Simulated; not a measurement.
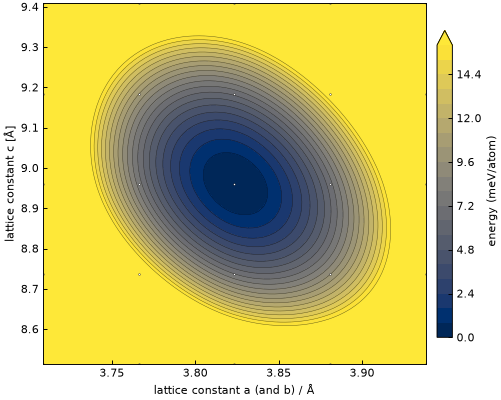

ZrGa3 (I4/mmm, No. 139; 4 atoms in the cell). The energy is mapped over the lattice constants a and c of the conventional cell. The first coordinate is: lattice constant a (and b); the second: lattice constant c. Nothing is relaxed (symmetry fixes all fractional coordinates). The grid has 5 × 5 points. All energies are given in meV/atom relative to the lowest grid point. Theory: DFT LDA, scalar-relativistic, plane waves, PAW. Settings: cutoff 420 eV, k-mesh 14×14×14, gaussian smearing 0.15 eV, no spin polarisation.

The picture shows filled contours, dots at the grid points, one colour for all values above the top of the scale. Between grid points the surface is interpolated.

Q: Estimate the position of the minimum and the force constants in these coordinates.

A: The interpolated minimum is at lattice constant a (and b) ≈ 3.823 Å, lattice constant c ≈ 8.960 Å. The curvatures there are about 18 eV/Å² and 1.1 eV/Å², with a cross term of about 1.3 eV/Å² (per cell of 4 atoms). Round the minimum the valley is somewhat tilted: raising lattice constant a (and b) shifts the best value of lattice constant c downwards (coupling k₁₂/√(k₁₁k₂₂) about 0.3).

Cost: the run behind this (4 atoms in its input) needed 20 min of wall time on 2 threads of Intel Xeon at 2.5 GHz (Skylake/Cascade Lake). The command was `dft run input.yaml --threads 2 --pin off --max-ram 4096MiB --backend cpu --events-out ev --progress --plain --runs-dir out`. The host was shared, and the program was a development build.
